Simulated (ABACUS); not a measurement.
**A series of single points on AlCo**

System: AlCo (Pm-3m, 2 atoms in the cell).
Method: Kohn-Sham DFT of a periodic cell, PBE, PseudoDojo NC SR 0.4.1 PBE standard, spin-polarised (ABACUS 3.10.1).

The 7 runs differ only in the geometry, by an even scaling of the cell at fixed fractional positions. The structure derives from a Materials Project entry.

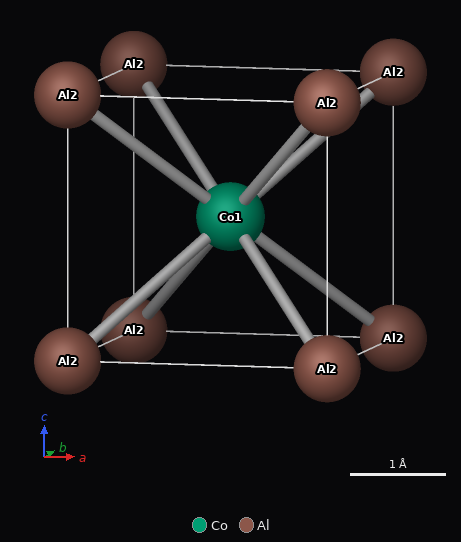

Figure 1. The structure of run 4 (ball-and-stick view of the cell of the calculation, seen slightly off an axis; atoms are numbered from 1 in the order of the input).

### The input of run 4
```
INPUT_PARAMETERS
suffix              AlCo
calculation         scf
basis_type          lcao
pseudo_dir          ./
orbital_dir         ./
symmetry            1
dft_functional      pbe
ecutwfc             100
pseudo_rcut         10
nspin               2
nbands              15
ks_solver           genelpa
smearing_method     fd
smearing_sigma      0.00367493
scf_thr             1e-07
scf_nmax            100
mixing_type         broyden
mixing_beta         0.4
cal_force           1
cal_stress          1
out_mul             1
out_chg             1
out_pot             2
out_elf             1
```

### File STRU of run 4
```
ATOMIC_SPECIES
Co 58.9332 Co.upf
Al 26.9815 Al.upf

NUMERICAL_ORBITAL
Co_confined-atom_7au_3s2p2d1f.orb
Al_confined-atom_8au_2s2p1d.orb

LATTICE_CONSTANT
1.8897261246

LATTICE_VECTORS
2.8194032100 0.0000000000 0.0000000000
0.0000000000 2.8194032100 0.0000000000
0.0000000000 0.0000000000 2.8194032100

ATOMIC_POSITIONS
Direct

Co
0.0
1
0.5000000000 0.5000000000 0.5000000000 1 1 1 mag 2

Al
0.0
1
0.0000000000 0.0000000000 0.0000000000 1 1 1 mag 0
```

### File KPT of run 4
```
K_POINTS
0
Gamma
9 9 9 0 0 0
```

Command:
```bash
OMP_NUM_THREADS=1 mpirun -np 4 abacus > log
```

Run 3 differs from it as follows:
```diff
-out_chg             1
-out_pot             2
-out_elf             1
-2.8194032100 0.0000000000 0.0000000000
-0.0000000000 2.8194032100 0.0000000000
-0.0000000000 0.0000000000 2.8194032100
+2.8004804707 0.0000000000 0.0000000000
+0.0000000000 2.8004804707 0.0000000000
+0.0000000000 0.0000000000 2.8004804707
```

### Results, with one run withheld

```csv
run,volume per atom (Å³),"free energy per atom, from the lowest run given (meV)",pressure (GPa)
1,10.533,70.77,22.10
2,10.758,43.71,16.74
3,10.982,?,?
4,11.206,10.22,7.53
5,11.430,2.45,3.58
6,11.654,0.00,0.03
7,11.878,2.20,−3.19
```

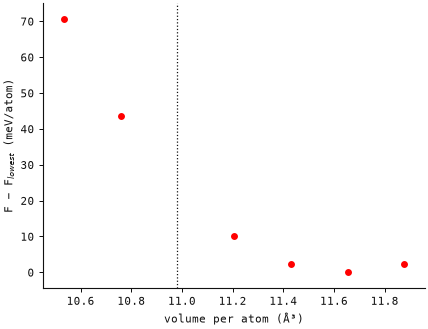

Figure 2. Free energy per atom of the runs given; the dotted line marks run 3.

What should run 3 give?

A cubic polynomial in V^(−2/3) (the Birch–Murnaghan form), fitted to the 6 runs given, misses them by at most 0.04 meV per atom. With x = V^(−2/3) − 0.19945 Å⁻², it reads F = 9.285 + 3780.1 x + 3.8308e+05 x² − 1492.6 x³ (meV per atom). At run 3 it gives 23.78 meV per atom, and the run itself gives 23.68. The slope of the fit gives a pressure −dF/dV of 11.89 GPa there, and the run prints 11.89 GPa. The fit has its minimum at 11.656 Å³ per atom, where V d²F/dV² gives 177 GPa: the bulk modulus at this level, since symmetry fixes the shape and the positions.

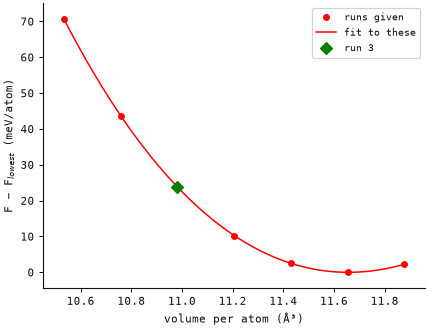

Figure 3. The fit and the withheld run.

### Some lines of the output (run 3)
```
[...]
 E_Fermi        1.1518626324         15.6718951143
 E_Fermi        1.1519101854         15.6725421058
 E_Fermi        1.1519108254         15.6725508133
 E_Fermi        1.1519089776         15.6725256720
 E_Fermi        1.1519073882         15.6725040480
 E_Fermi        1.1519074510         15.6725049019
 E_Fermi        1.1519078132         15.6725098304
 E_Fermi        1.1519076221         15.6725072303
 E_KS(sigma->0) -310.7789900106      -4228.3650828293
 E_Fermi        1.1519076617         15.6725077688
 final etot is -4228.3671585 eV
 EFERMI = 15.672507769 eV
 TOTAL-PRESSURE: 118.949281 KBAR
 !FINAL_ETOT_IS -4228.3671585119463998 eV
```

Notes: Points of doubt noted for this run: home made orbitals.

Wall times with 2 atoms in the input: PBE single point, 20 s; PBE equation of state (6 runs), 18 to 22 s each. They ran on 4 MPI ranks of Intel Xeon at 2.6 GHz (Ice Lake). Each time covers all that its run computed. The hosts were shared with other jobs.
